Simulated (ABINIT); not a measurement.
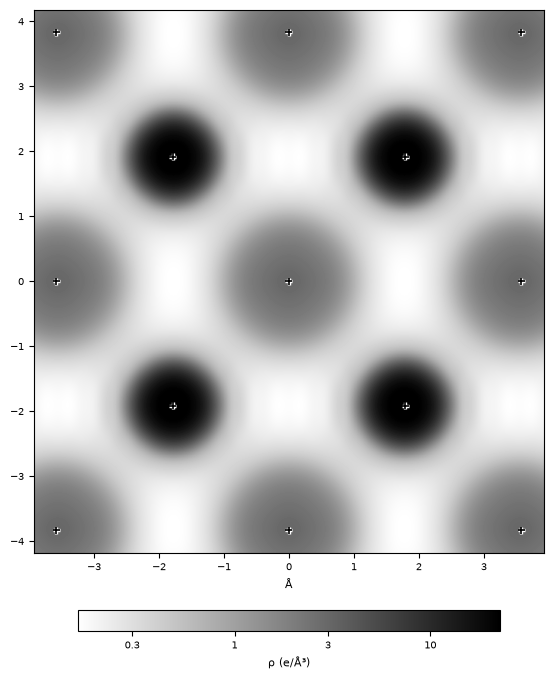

The valence charge density (pseudo) on a plane through atoms (crosses mark nuclei in the plane).

Level of theory: Kohn-Sham DFT of a periodic cell, PBEsol, JTH PAW PBE v2.0 (ABINIT 10.8.3).

Candidates:
A. NiPt, a = 2.71 Å, b = 2.71 Å, c = 3.58 Å, α = 90.00°, β = 90.00°, γ = 90.00°. Space group P4/mmm; a structure from a database of computed crystals, not necessarily the ambient phase; computed pressure about −4 GPa in this cell; spin-polarised.
B. Cr, a = 2.29 Å, b = 4.93 Å, c = 4.06 Å, α = 90.00°, β = 90.00°, γ = 90.00°. Space group Cmcm; a structure from a database of computed crystals, not necessarily the ambient phase; computed pressure about −3 GPa in this cell; spin-polarised.

**Which system is this?**

Candidate A: NiPt on the (110) plane of the conventional cell, which holds Pt and Ni. Ni–Pt (2.62 Å): ρ is about 0.37 e/Å³ halfway.

Wall times with 2 atoms in the input: PBEsol single point, 5.8 min; PBEsol band structure, 6.7 min. They ran on one thread of Arm Neoverse V1. Launch command: `abinit run.abi > log 2>&1`. This isn't a like-for-like benchmark. The hosts were shared with other jobs, which can slow a run.
